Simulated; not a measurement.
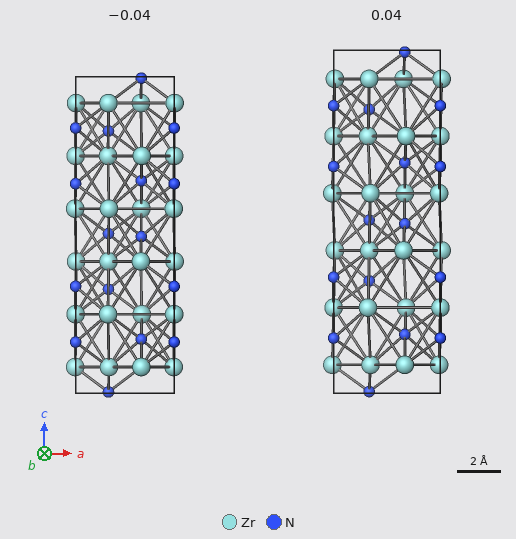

Crystalline Zr3N2 (set up in R-3c), under equal strain along all axes (cell held, atoms relaxed), with energies (extrapolated to zero smearing) counted from the relaxed crystal, which is the row at zero. The picture shows the first and the last member. A ball-and-stick model of the conventional cell (3 times the calculation's cell), seen along the b axis. Lengths and directions refer to the drawn axes.

Computed with an electronic-structure code: DFT PBEsol, scalar-relativistic, plane waves, PAW. (plane-wave cutoff 420 eV; k-point mesh 12 × 12 × 12; occupations gaussian; smearing width 0.1 eV; no spin polarisation; atoms relaxed in a fixed cell; force threshold 0.008 eV/Å)

```json
{"strain": "−0.04", "energy (meV/atom)": "151.73", "a (Å)": "5.375", "c (Å)": "14.958"}
{"strain": "−0.02", "energy (meV/atom)": "?", "a (Å)": "?", "c (Å)": "?"}
{"strain": "0.0", "energy (meV/atom)": "0.00", "a (Å)": "5.599", "c (Å)": "15.581"}
{"strain": "0.02", "energy (meV/atom)": "31.52", "a (Å)": "5.711", "c (Å)": "15.893"}
{"strain": "0.04", "energy (meV/atom)": "118.44", "a (Å)": "5.823", "c (Å)": "16.204"}
```

### One row is withheld. What does the calculation give there?

A parabola through three neighbouring rows (−0.04, 0.0, 0.02) gives, with Lagrange weights, (0.3333)(151.73) + (1.0000)(0.00) + (−0.3333)(31.52) = 40.07 meV/atom. The calculation gives 35.63 meV/atom (a = 5.487 Å, c = 15.269 Å). The estimate is 4.44 meV/atom too high. From the first member to the last: Zr–Zr 3.125 → 3.424 Å, Zr–Zr 3.077 → 3.347 Å, Zr–Zr 3.056 → 3.288 Å.

The whole series:

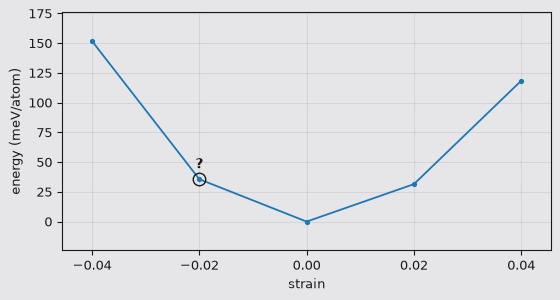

Whether another phase lies lower wasn't checked.

Wall times with 10 atoms in the input, where recorded: PBEsol single point, 44 s; PBEsol relaxation (4 runs), 2.6 to 4.2 min each. They ran on 2 threads of Arm Neoverse V1. Launch command: `dft run input.yaml --threads 2 --pin off --max-ram 5120MiB --backend cpu --events-out ev --progress --plain --runs-dir out`. Each time covers all that its run computed. The hosts were shared, so the times are rough. The program was a development build.
